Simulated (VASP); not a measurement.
This input was run:

POSCAR:
```
GaAs                                    
1.0
    3.9536922184     -0.0000000000      0.0000000000
   -1.9768461092      3.4239979063     -0.0000000000
    0.0000000000      0.0000000000      6.5198347210
  Ga              As            
     2     2
Direct
     0.3333333300000021    0.6666666699999979    0.0000435332289679
     0.6666666699999979    0.3333333300000021    0.5000435332289679
     0.3333333300000021    0.6666666699999979    0.3739564667710344
     0.6666666699999979    0.3333333300000021    0.8739564667710344
```

INCAR.step1:
```
PREC     = Accurate       # precision mode
ENCUT    = 520            # plane-wave cutoff, eV
EDIFF    = 1E-7           # SCF threshold, eV
ISMEAR   = 0              # smearing method
SIGMA    = 0.02           # smearing width, eV
LREAL    = F              # projectors in reciprocal space
LASPH    = T              # aspherical terms in the spheres
NELM     = 60             # most SCF steps
ALGO     = Normal         # electronic algorithm
ISIF     = 2              # what is computed and relaxed
LWAVE    = F              # write WAVECAR
LCHARG   = T              # write CHGCAR
GGA      = CA             # functional
```

KPOINTS.step1:
```
regular mesh
0
Gamma
  9 9 6
```

INCAR.step2:
```
PREC     = Accurate       # precision mode
ENCUT    = 520            # plane-wave cutoff, eV
EDIFF    = 1E-7           # SCF threshold, eV
ISMEAR   = 0              # smearing method
SIGMA    = 0.05           # smearing width, eV
LREAL    = F              # projectors in reciprocal space
LASPH    = T              # aspherical terms in the spheres
NELM     = 60             # most SCF steps
ALGO     = Normal         # electronic algorithm
ISIF     = 2              # what is computed and relaxed
LWAVE    = F              # write WAVECAR
LCHARG   = F              # write CHGCAR
GGA      = CA             # functional
ICHARG   = 11             # starting density
```

KPOINTS.step2:
```
path GMKGALHA,LM,KH
10
line-mode
reciprocal
 0.0000000000  0.0000000000  0.0000000000  G
 0.5000000000  0.0000000000  0.0000000000  M

 0.5000000000  0.0000000000  0.0000000000  M
 0.3333333333  0.3333333333  0.0000000000  K

 0.3333333333  0.3333333333  0.0000000000  K
 0.0000000000  0.0000000000  0.0000000000  G

 0.0000000000  0.0000000000  0.0000000000  G
 0.0000000000  0.0000000000  0.5000000000  A

 0.0000000000  0.0000000000  0.5000000000  A
 0.5000000000  0.0000000000  0.5000000000  L

 0.5000000000  0.0000000000  0.5000000000  L
 0.3333333333  0.3333333333  0.5000000000  H

 0.3333333333  0.3333333333  0.5000000000  H
 0.0000000000  0.0000000000  0.5000000000  A

 0.5000000000  0.0000000000  0.5000000000  L
 0.5000000000  0.0000000000  0.0000000000  M

 0.3333333333  0.3333333333  0.0000000000  K
 0.3333333333  0.3333333333  0.5000000000  H
```

System: wurtzite GaAs, space group P6_3mc, 4 atoms in the cell.

Method: LDA, VASP PAW LDA potentials, release 64 (Ga_d, As), no spin polarisation, no spin-orbit coupling, 9×9×6 k mesh, 520 eV cutoff, Gaussian smearing of 0.02 eV (VASP 6.6.1).

What will the band structure and density of states look like? The path is Γ–M–K–Γ–A–L–H–A|L–M|K–H.

The material is gapped. The gap along this path is 0.51 eV and direct: both edges lie at Γ. Two bands meet at the valence-band top at Γ: it is doubly degenerate (spin aside). The next level lies only 0.20 eV lower. The direct gaps are 2.14 eV at A, 3.37 eV at L and 3.81 eV at H. Within the window shown, the tallest peak of the filled states lies 2.0 eV under the valence-band top, at about 3.2 states per eV and cell.

Spin-orbit coupling is left out, which matters for As. LDA, GGA and most meta-GGA functionals understate gaps. The usual form of GaAs is zincblende. The cell was derived from a database entry in an earlier step, so it needn't be the measured one.

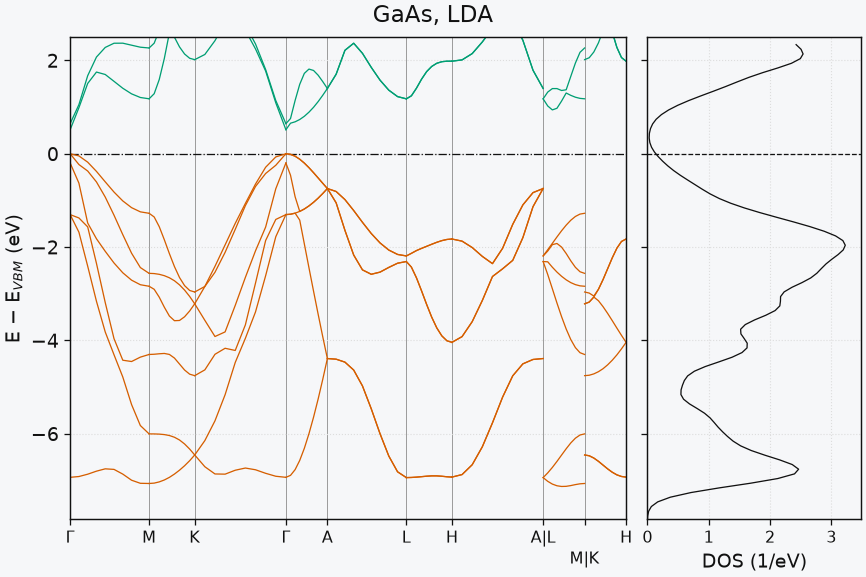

Band structure and density of states. Energies are counted from the top of the valence band. The DOS curve is built from the levels of the k mesh with Gaussians 0.55 eV wide, which also blur the band edges; ripples of that width can come from the mesh.

Time and hardware: the LDA band structure behind this (4 atoms in its input) took 4.3 min on one MPI rank of AMD EPYC 7R43 (Zen 3). The command was `mpirun -np 1 vasp_std > vasp.out`. The host was shared, so the time is rough.
